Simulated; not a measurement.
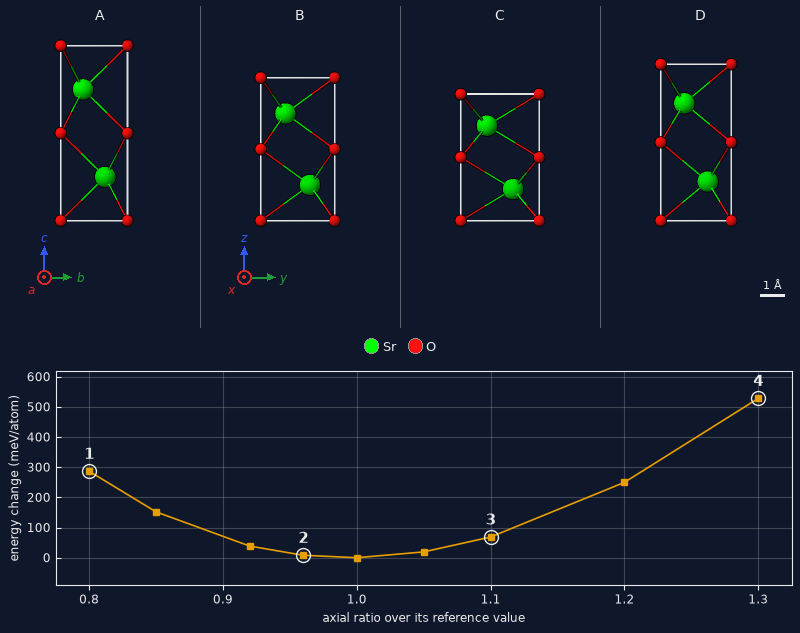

A crystal of SrO (P6_3/mmc): the ratio of the cell's length along z to its lengths across, counted as 1 for the reference, is changed at fixed volume (a c/a path), with the atoms kept at their fractional coordinates. x, y and z are the Cartesian axes of the input. The frames are shuffled; the numbered points of the plot belong to them. A ball-and-stick model of the cell of the calculation, seen along the a axis.

Computed with DFT LDA, scalar-relativistic, plane waves, PAW. Set-up: plane-wave cutoff 420 eV; k-point mesh 9 × 9 × 4; occupations gaussian; smearing width 0.05 eV; no spin polarisation. Energies (free energies at the smearing named) are counted from the cell as listed in its source, which wasn't relaxed.

Which frame belongs to which numbered point?

Point 1 is frame C (the relative ratio 0.80, 287 meV/atom); 2 is frame B (the relative ratio 0.96, 8 meV/atom); 3 is frame D (the relative ratio 1.10, 69 meV/atom); 4 is frame A (the relative ratio 1.30, 528 meV/atom). The lowest computed point lies at the relative ratio 1.00 (0 meV/atom). The end points stand at 287 meV/atom (0.80) and 528 meV/atom (1.30). The unrelaxed reference is under a pressure of −5.6 GPa. The distortion keeps the space group P6_3/mmc. At the relative ratio 1.30 the cell of the drawing goes a 3.553 → 3.256 Å, b 3.553 → 3.256 Å, c 6.217 → 7.406 Å.

Time and hardware: 9 of the runs behind this (LDA single point; inputs of 4 atoms) took 1.9 to 2.5 s of wall time each (median 2.1 s), on one thread (processor not recorded). The program was a development build.
